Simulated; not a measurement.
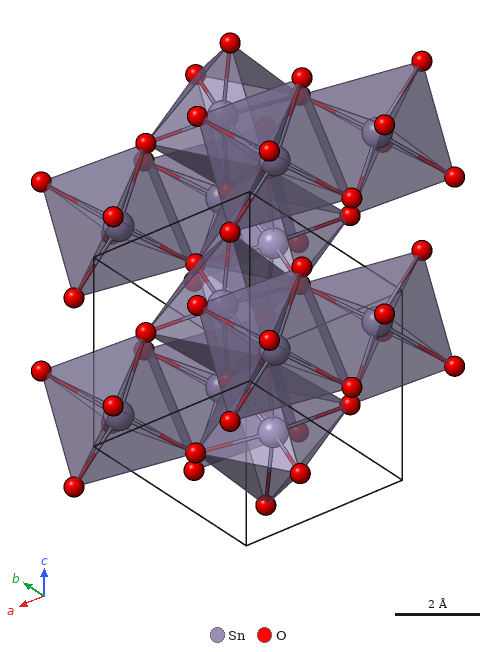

The starting point is crystalline SnO$_{2}$ (set up in Pbcn). Style: polyhedral. Shown: the cell of the calculation, repeated 1 × 1 × 2 with one cell outlined, from a free direction.

Computed with DFT PBE, scalar-relativistic, plane waves, PAW. Set-up: plane-wave cutoff 420 eV; k-point mesh 6 × 6 × 6; occupations gaussian; smearing width 0.02 eV; no spin polarisation.

Now this is done to it. Uniaxial strain along c, −1.0 %, is applied. The a and b axes and the atoms are relaxed.

Input file:
```yaml
crystal:
  lattice:
    - [4.8012172907, 0.0, 0.0]
    - [0.0, 5.8387402261, 0.0]
    - [0.0, 0.0, 5.2525239808]
  atoms:
    - { symbol: Sn, position: [0.5, 0.6651682937, 0.75] }
    - { symbol: Sn, position: [0.0, 0.8348317063, 0.25] }
    - { symbol: Sn, position: [0.5, 0.3348317063, 0.25] }
    - { symbol: Sn, position: [0.0, 0.1651682937, 0.75] }
    - { symbol: O, position: [0.7301375846, 0.6070668392, 0.0781721762] }
    - { symbol: O, position: [0.2301375846, 0.8929331608, 0.9218278238] }
    - { symbol: O, position: [0.7698624154, 0.8929331608, 0.5781721762] }
    - { symbol: O, position: [0.2698624154, 0.6070668392, 0.4218278238] }
    - { symbol: O, position: [0.7301375846, 0.3929331608, 0.5781721762] }
    - { symbol: O, position: [0.2301375846, 0.1070668392, 0.4218278238] }
    - { symbol: O, position: [0.7698624154, 0.1070668392, 0.0781721762] }
    - { symbol: O, position: [0.2698624154, 0.3929331608, 0.9218278238] }
basis:
  ecutwfc: 420
kpoints:
  mp_grid: { grid: [6, 6, 6] }
hamiltonian:
  xc: pbe
scf:
  occupations: { method: gaussian, width: 0.02 }
output:
  forces: true
  stress: true
  eigenvalues: true
relax:
  adjacent_minimum: "off"
  f_tol: 0.008
  max_steps: 40
  cell: { stress_tol: 0.015, fix: [c, angles] }
```

Run as
```bash
dft run input.yaml --threads 2 --pin off --max-ram 5120MiB --backend cpu --events-out ev --progress --plain --runs-dir out
```

> Predict the response.

The volume changes by −0.4 %, with a 4.789 → 4.813 Å (+0.5 %), b 5.824 → 5.833 Å (+0.1 %), c 5.306 → 5.253 Å (−1.0 %). The largest moves relative to the cell, 0.010 Å, are those of Sn1, Sn2, Sn3 and Sn4. Sn4 goes along +b. By element the largest moves are Sn 0.010 Å, O 0.005 Å. Among the bonded contacts that change: O–Sn 2.088 → 2.080 Å, O–Sn 2.135 → 2.140 Å. The space group stays Pbcn (No. 60). The energy changes by less than 1 meV per atom. Pressure: 0.0 GPa before, 0.7 GPa after. The principal stresses (compression positive) are 2.1 GPa along c and none across it. The gap on the k-mesh: 1.00 eV before, 1.04 eV after.

Wall time of the runs with 12 atoms in the input, where recorded: PBE single point, 20 s; PBE cell relaxation, 3 min. They ran on 2 threads of Intel Xeon at 2.7 GHz. Each time covers all that its run computed. The hosts were shared, and the program was a development build.
